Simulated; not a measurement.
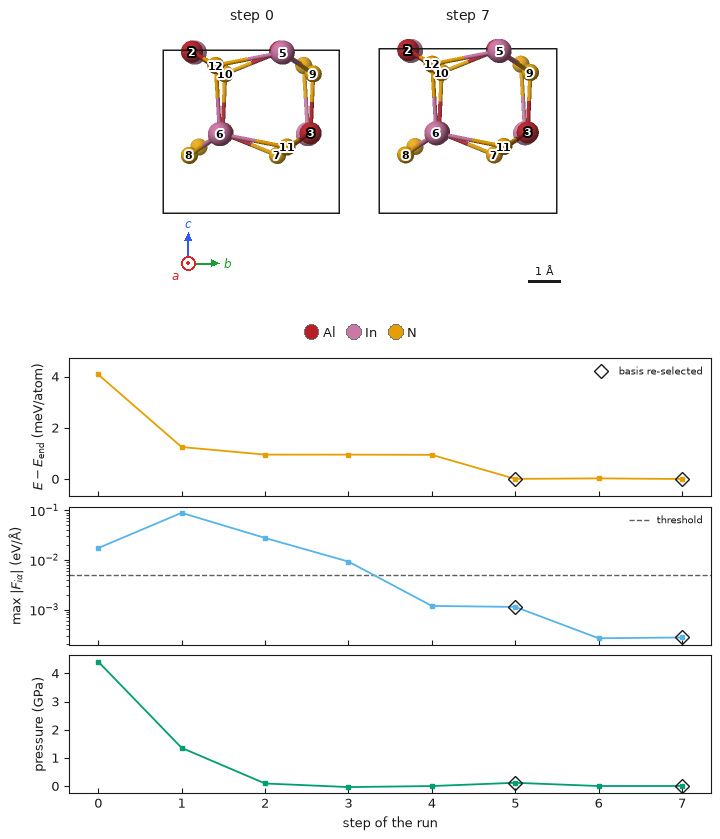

First and last geometry of a relaxation of a crystal of Al2InN3 (set up in Cmc2_1), with the history of the run. Style: ball-and-stick. Shown: the conventional cell (2 times the calculation's cell), along the a axis. Lengths and directions refer to the drawn axes.

Method: DFT PBE, scalar-relativistic, plane waves, PAW. Settings: plane-wave cutoff 420 eV; k-point mesh 6 × 6 × 6; occupations gaussian; smearing width 0.02 eV; no spin polarisation; cell and atoms relaxed; force threshold 0.005 eV/Å; at most 80 steps.

> Read the history and describe the run.

It converged. The atoms keep their places relative to the cell (all moves are under 0.005 Å). Cell: a 9.760 → 9.834 Å (+0.8 %), b 5.611 → 5.655 Å (+0.8 %), c 5.199 → 5.249 Å (+1.0 %). Volume +2.5 %. Some distances before and after: Al–N 1.900 → 1.917 Å, In–N 2.163 → 2.180 Å, Al–N 1.890 → 1.906 Å, In–N 2.190 → 2.204 Å. The space group stays Cmc2_1 (No. 36). Over 5 accepted moves (7 points after the start) the energy falls by 4.1 meV per atom. The largest force component goes from 0.017 to 0.00028 eV/Å. Pressure: 4.42 GPa at the start and 0.00 GPa at the end. At 2 points the geometry stayed and the basis and grid were re-selected for the new cell (energy shift of 0.9 meV per atom at most each time). The run took 61 s on 4 threads of Intel(R) Xeon(R) Platinum 8375C CPU @ 2.90GHz (Ice Lake), on a shared host, peak memory 0.68 GiB.

```json
{"step": "0", "E − E(0), meV/atom": "0.00", "largest force component, eV/Å": "0.0174", "pressure, GPa": "4.42", "volume, Å³/atom": "11.864", "note": ""}
{"step": "1", "E − E(0), meV/atom": "-2.83", "largest force component, eV/Å": "0.0896", "pressure, GPa": "1.36", "volume, Å³/atom": "12.062", "note": ""}
{"step": "2", "E − E(0), meV/atom": "-3.13", "largest force component, eV/Å": "0.0279", "pressure, GPa": "0.09", "volume, Å³/atom": "12.149", "note": ""}
{"step": "3", "E − E(0), meV/atom": "-3.13", "largest force component, eV/Å": "0.0093", "pressure, GPa": "-0.03", "volume, Å³/atom": "12.159", "note": ""}
{"step": "4", "E − E(0), meV/atom": "-3.14", "largest force component, eV/Å": "0.0012", "pressure, GPa": "0.00", "volume, Å³/atom": "12.156", "note": ""}
{"step": "5", "E − E(0), meV/atom": "-4.08", "largest force component, eV/Å": "0.0011", "pressure, GPa": "0.12", "volume, Å³/atom": "12.156", "note": "same geometry, new basis"}
{"step": "6", "E − E(0), meV/atom": "-4.06", "largest force component, eV/Å": "0.0003", "pressure, GPa": "0.00", "volume, Å³/atom": "12.165", "note": ""}
{"step": "7", "E − E(0), meV/atom": "-4.08", "largest force component, eV/Å": "0.0003", "pressure, GPa": "0.00", "volume, Å³/atom": "12.165", "note": "same geometry, new basis"}
```
